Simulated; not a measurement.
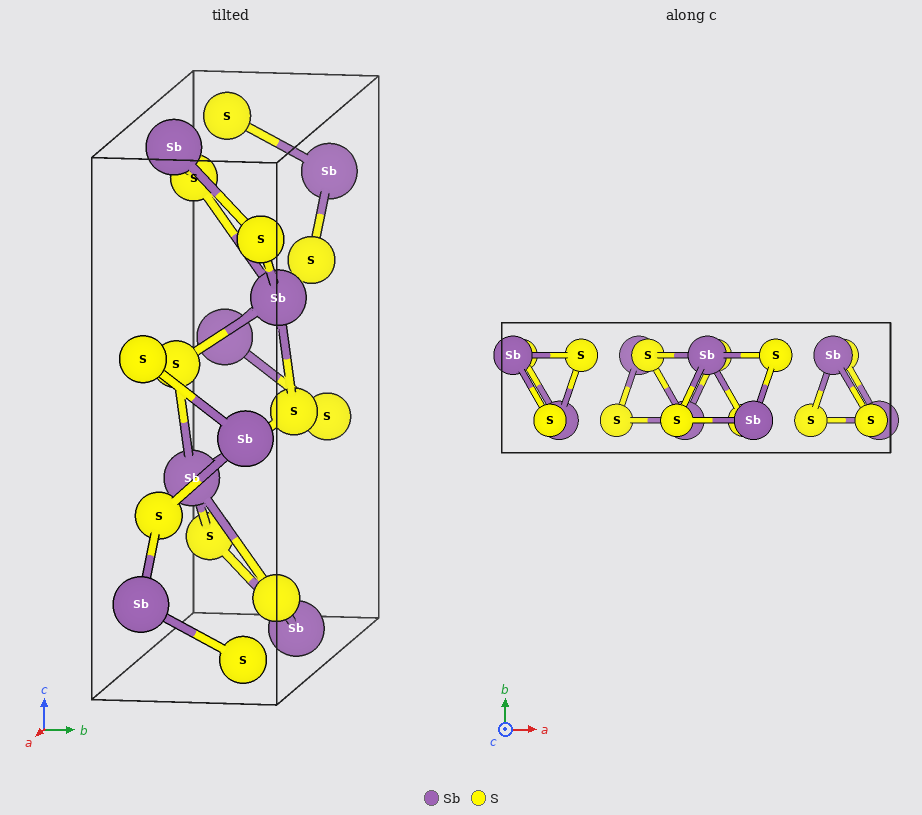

Structure drawing (ball-and-stick), viewed slightly off an axis and along the c axis. Lines trace the edges of the conventional unit cell.

Sb2S3, space group Pnma (No. 62), a = 11.474 Å, b = 3.842 Å, c = 11.206 Å, α = 90.00°, β = 90.00°, γ = 90.00°. Source of the structure: a structure listed in the Materials Project. Earlier steps of the study may have refined or changed the cell and positions. The program was used for an electronic-structure calculation on it.

This one geometry was computed with an electronic-structure code (DFT, plane waves, PAW) at five levels of theory: HSE06, PBE0, PBE with spin-orbit coupling, PBE and r2SCAN.

### Which level gives the highest pressure at this volume, and what does that say about its equilibrium volume?

Highest: PBE with spin-orbit coupling (2.2 GPa) and PBE (2.1 GPa), which points to the largest equilibrium volume. Lowest, with the smallest volume: HSE06 (-0.1 GPa) and PBE0 (-0.2 GPa). Levels within 0.5 GPa of each other can't be told apart.

### How does the band gap change with the level of theory?

PBE with spin-orbit coupling: a gap of 1.26 eV, indirect; PBE: a gap of 1.31 eV, indirect; r2SCAN: a gap of 1.50 eV, indirect; HSE06: a gap of 1.82 eV, indirect; PBE0: a gap of 2.44 eV, indirect.

### Collect the results in a table.

| level | cutoff (eV) | k-mesh of the run's cell | gap (eV) | pressure (GPa) |
| --- | --- | --- | --- | --- |
| HSE06 | 420 | 2×4×2 | 1.82 | -0.1 |
| PBE0 | 420 | 2×4×2 | 2.44 | -0.2 |
| PBE with spin-orbit coupling | 420 | 2×6×2 | 1.26 | 2.2 |
| PBE | 420 | 2×6×2 | 1.31 | 2.1 |
| r2SCAN | 500 | 2×6×2 | 1.50 | 0.8 |

Gaps are taken on the k-mesh, the band path or extra points of each run.

Timing: 5 timed runs behind this (inputs of 20 atoms) took 17 s to 4.2 min of wall time each (median 20 s), on one NVIDIA H100 GPU, with 4 threads of AMD EPYC 7R13 (Zen 3). Among them: r2SCAN single point, 17 s; PBE band structure, 19 s; HSE06 single point, 3.5 min; PBE0 single point, 4.2 min. The times give a sense of scale, and aren't a controlled comparison. The hosts were shared with other jobs. The program was a development build.
